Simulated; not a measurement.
**Co₃Sn₂: density, localisation and related maps**

Input file:

```
crystal:
  lattice:
    - [4.1631420582, 0.0, 0.0]
    - [-2.0815710291, 3.605386782, 0.0]
    - [0.0, 0.0, 4.9931273378]
  atoms:
    - { symbol: Co, position: [0.0, 0.0, 0.746101364], spin: 1.13 }
    - { symbol: Co, position: [0.0, 0.0, 0.253898636], spin: 1.13 }
    - { symbol: Co, position: [0.6666666667, 0.3333333333, 0.0], spin: 0.49 }
    - { symbol: Sn, position: [0.6666666667, 0.3333333333, 0.5] }
    - { symbol: Sn, position: [0.3333333333, 0.6666666667, 0.0] }
basis:
  ecutwfc: 420
kpoints:
  mp_grid: { grid: [12, 12, 8] }
hamiltonian:
  xc: pbesol
scf:
  occupations: { method: gaussian, width: 0.15 }
output:
  forces: true
  stress: true
  eigenvalues: true
  populations: true
  write_density: true
  write_potential: true
  elf: true
  volumetric_format: npy
magnetization:
  spin_polarized: true
```

Launched as:

```sh
dft run input.yaml --threads 2 --pin off --max-ram 5120MiB --backend cpu --events-out ev --progress --plain --runs-dir out
```

Below, planes, directions and counts refer to the conventional cell (a = 4.16 Å, b = 4.16 Å, c = 4.99 Å, α = 90.00°, β = 90.00°, γ = 120.00°).

Space group P-6m2; a cell that goes back to a database of computed crystals (as listed there, or changed since), not necessarily the ambient phase; spin-polarised.

Level of theory: DFT PBEsol, scalar-relativistic, plane waves, PAW.

In a PAW calculation such maps are meaningful between the atoms, not at the nuclei.

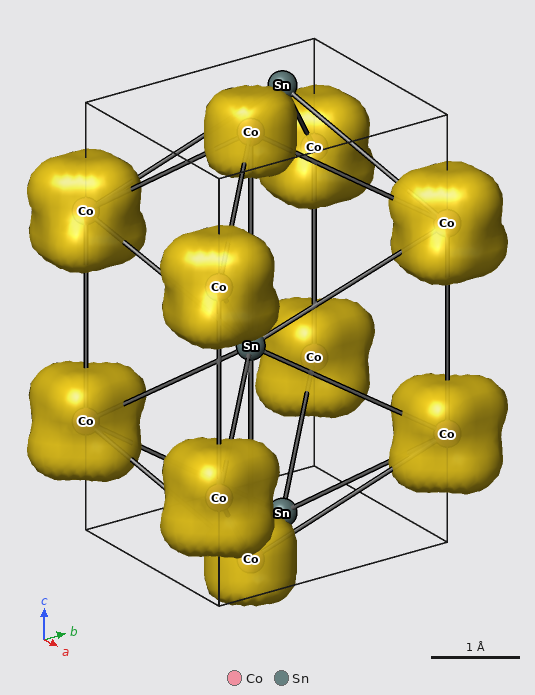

Figure 1. Isosurface of the spin density (up minus down) at +0.15 e/Å³ (yellow), seen slightly off an axis. Sticks mark near contacts.

> Describe the spin distribution.

The largest spin moments sit on Co: +1.1 μB (×2) and +0.5 μB in one cell of 5 atoms: parallel main moments (a ferromagnetic arrangement) in this solution. The cell of the calculation (5 atoms) carries 2.4 μB of net spin moment.

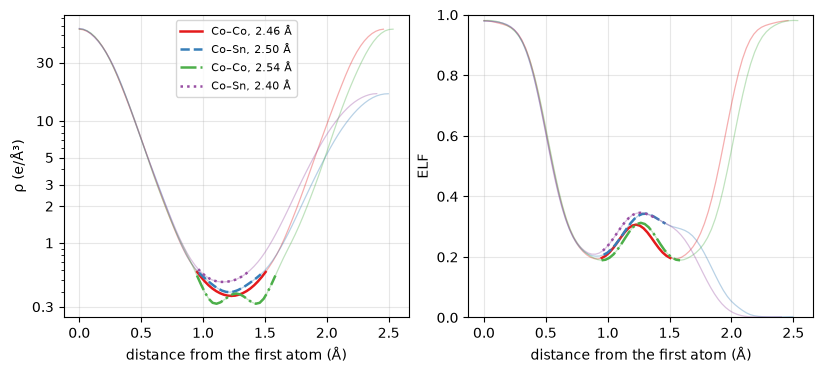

Figure 2. Valence charge density (pseudo) and electron localisation function along straight lines between neighbouring atoms. Thin, pale parts lie inside the atomic spheres.

> Compare the contacts.

Co–Co (2.46 Å): ρ is about 0.37 e/Å³ halfway; the ELF is about 0.30 at the midpoint.
Co–Sn (2.50 Å): ρ is about 0.4 e/Å³ halfway; the ELF is about 0.35 at the midpoint.
Co–Co (2.54 Å): the density is about 0.39 e/Å³ at the midpoint; the ELF is about 0.30 at the midpoint.
Co–Sn (2.40 Å): the density is about 0.48 e/Å³ at the midpoint; the ELF is about 0.35 at the midpoint.

> Does the calculation make it a metal, or give it a gap?

It is gapless in this calculation (a metal or semimetal).

The PBEsol single point behind this (5 atoms in its input) took 83 s of wall time on 2 threads of Intel Xeon Platinum 8259CL (Skylake/Cascade Lake), with a peak memory of 0.8 GiB. The host was shared, so the time is rough. The program was a development build.
